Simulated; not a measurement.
# CoTe₂: what the fields show

```xyz
6
Lattice="5.3010 0.0000 0.0000 0.0000 6.2980 0.0000 0.0000 0.0000 3.8820" Properties=species:S:1:pos:R:3 pbc="T T T"
Co    0.0000    0.0000    0.0000
Co    2.6505    3.1490    1.9410
Te    1.1662    2.2673    0.0000
Te    1.4843    5.4163    1.9410
Te    4.1348    4.0307    0.0000
Te    3.8167    0.8817    1.9410
```

Space group Pnnm; not relaxed (largest force 0.4 eV/Å); spin-polarised.

Computed with an electronic-structure code, DFT PBE, scalar-relativistic, plane waves, PAW.

Core electrons are frozen (PAW), and the valence fields are smoothed inside the atomic spheres.

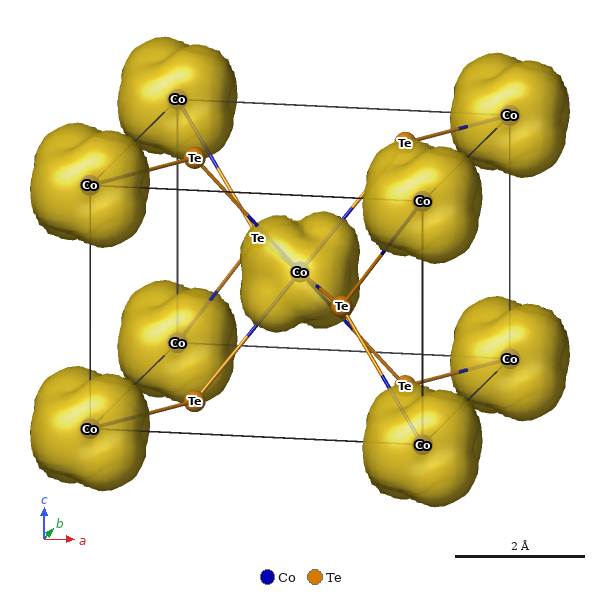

Figure 1. Isosurfaces of the spin density at +0.01 (yellow) and −0.01 e/Å³ (cyan), seen slightly off an axis. Sticks mark near contacts.

**Which atoms carry the moments, and with what signs?**

The largest spin moments sit on Co: +0.4 μB (×2) in one cell of 6 atoms: parallel moments (a ferromagnetic arrangement) in this solution. The cell of the calculation (6 atoms) carries 0.9 μB of net spin moment. Only one sign reaches the isovalue.

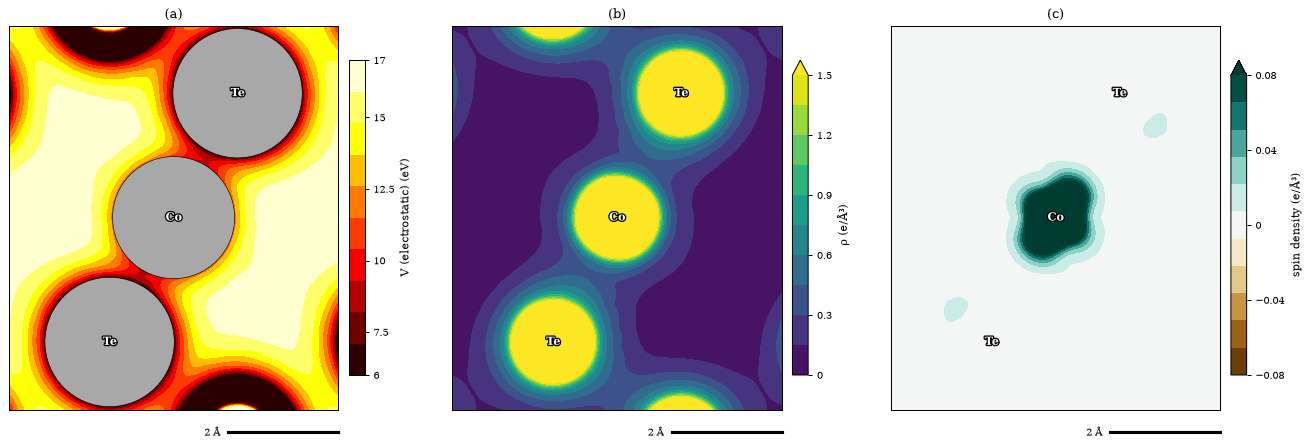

Figure 2. (a) electrostatic potential (local pseudopotential plus Hartree) felt by an electron; (b) valence pseudo-density; (c) spin density (up minus down) on the (001) plane of the conventional cell. Grey discs cover the atomic cores in the potential map.

**Interpret the plot.**

- The plane passes through Co and Te nuclei.
- Co–Te (2.55 Å): the density is about 0.46 e/Å³ at the midpoint.
- Between the atoms the lowest density in this plane is 0.03 e/Å³.
- Outside the cores the potential energy rises away from the atoms and is highest about 2.3 Å from the nearest atoms; its zero is arbitrary.

**Metal or insulator at this level of theory?**

It has no gap at the Fermi level in this calculation; for some compounds with open d or f shells that is a failure of the functional, or of the magnetic order tried, and not a property.

The PBE single point behind this (6 atoms in its input) took 5.2 min of wall time on one thread of Arm Neoverse V2, with a peak memory of 1.3 GiB. Command: `dft run input.yaml --threads 1 --pin off --max-ram 2560MiB --backend cpu --events-out ev --progress --plain --runs-dir out`. The host was shared, so the time is rough. The program was a development build.
